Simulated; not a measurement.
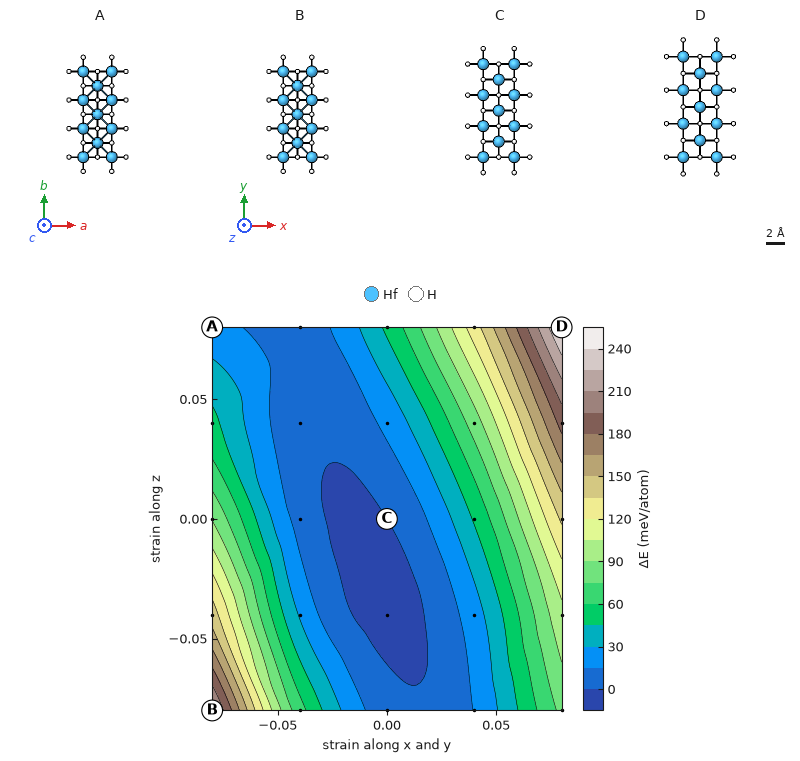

A scan of solid HfH2 (I4/mmm): the cell is strained equally along x and y and separately along z, with the atoms kept at their fractional coordinates. x, y and z are the Cartesian axes of the input. The map is interpolated between the computed points (dots). The lettered frames are marked on it. A ball-and-stick model of the conventional cell (2 times the calculation's cell), repeated 1 × 3 × 2 with one cell outlined, seen along the c axis. Lengths and directions refer to the drawn axes.

Theory: DFT PBEsol, scalar-relativistic, plane waves, PAW. Set-up: plane-wave cutoff 420 eV; k-point mesh 20 × 20 × 20; occupations gaussian; smearing width 0.15 eV; no spin polarisation. Energies (free energies at the smearing named) are counted from the cell as listed in its source, which wasn't relaxed.

Question: Where is the lowest point of the map, and what else does it tell?

Answer: In pairs of (strain along x and y; strain along z): the lowest computed point lies at (0.000, −0.040) (−5.2 meV/atom), the highest at (0.080, 0.080) (242.0 meV/atom). The valley is tilted: raising the in-plane strain is made harder by raising the strain along z (cross term 0.65 of the geometric mean of the two curvatures). Over the ranges scanned the energy rises more along the first axis, the in-plane strain. The pressure runs from −24.6 GPa at (0.080, 0.080) to 51.2 GPa at (−0.080, −0.080). The frames lie at A (−0.080, 0.080): 19.7 meV/atom, B (−0.080, −0.080): 215.6 meV/atom, C (0.000, 0.000): 0.0 meV/atom, D (0.080, 0.080): 242.0 meV/atom.

Run times: 25 of the runs behind this (PBEsol single point; inputs of 3 atoms) took 15 to 28 s of wall time each (median 18 s), on one thread of Arm Neoverse V1. Launch command: `dft run input.yaml --threads 1 --pin off --max-ram 2560MiB --backend cpu --events-out ev --progress --plain --runs-dir out`. The hosts were shared with other jobs. The program was a development build.
